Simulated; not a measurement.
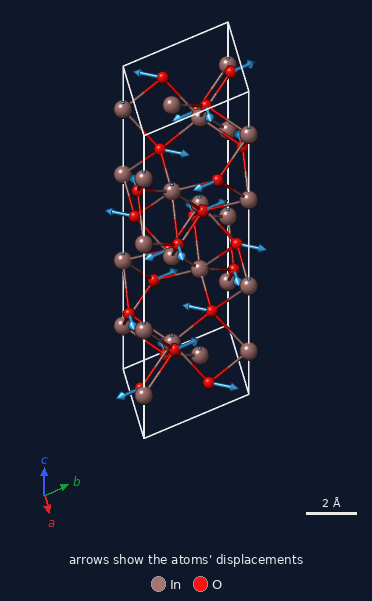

One vibrational mode of a crystal of In$_{2}$O$_{3}$ at the zone centre. The blue arrows give the relative displacements of the atoms. Style: ball-and-stick. Shown: the conventional cell (3 times the calculation's cell), from a free direction. Lengths and directions refer to the drawn axes.

All numbers below come from DFT LDA, scalar-relativistic, plane waves, PAW.

Input
```yaml
crystal:
  lattice:
    - [2.7308926294, 1.5766815947, 4.7907162607]
    - [-2.7308926294, 1.5766815947, 4.7907162607]
    - [0.0, -3.1533631895, 4.7907162607]
  atoms:
    - { symbol: In, position: [0.3576778378, 0.3576778378, 0.3576778378] }
    - { symbol: In, position: [0.1423221622, 0.1423221622, 0.1423221622] }
    - { symbol: In, position: [0.6423221622, 0.6423221622, 0.6423221622] }
    - { symbol: In, position: [0.8576778378, 0.8576778378, 0.8576778378] }
    - { symbol: O, position: [0.5455327437, 0.9544672563, 0.25] }
    - { symbol: O, position: [0.25, 0.5455327437, 0.9544672563] }
    - { symbol: O, position: [0.9544672563, 0.25, 0.5455327437] }
    - { symbol: O, position: [0.4544672563, 0.0455327437, 0.75] }
    - { symbol: O, position: [0.75, 0.4544672563, 0.0455327437] }
    - { symbol: O, position: [0.0455327437, 0.75, 0.4544672563] }
basis:
  ecutwfc: 420
kpoints:
  mp_grid: { grid: [6, 6, 6] }
hamiltonian:
  xc: lda
scf:
  occupations: { method: gaussian, width: 0.05 }
output:
  eigenvalues: true
phonons:
  method: fd
  supercell: [1, 1, 1]
  amplitude: 0.02
  eigenvectors: true
  dielectric: false
```

Launched with:
```bash
dft run input.yaml --threads 2 --pin off --max-ram 5120MiB --backend cpu --events-out ev --progress --plain --runs-dir out
```

Frequencies are those without the non-analytic (LO–TO) term.

> Describe the mode and give its frequency.

This is the A₁g mode at 499 cm⁻¹, optical level 15 of 18, counted from below, Raman-active by symmetry. Atoms of one kind move against one another, with no net shift of any sublattice; it stretches the In–O bonds (2.24 Å); the kinetic energy is shared as O 97 %, In 3 %.

Cost: a run of the LDA phonon calculation behind this took 6.9 min of wall time on 2 threads of Intel Xeon at 2.5 GHz (Skylake/Cascade Lake), with a peak memory of 0.84 GiB. The host was shared with other jobs. The program was a development build.
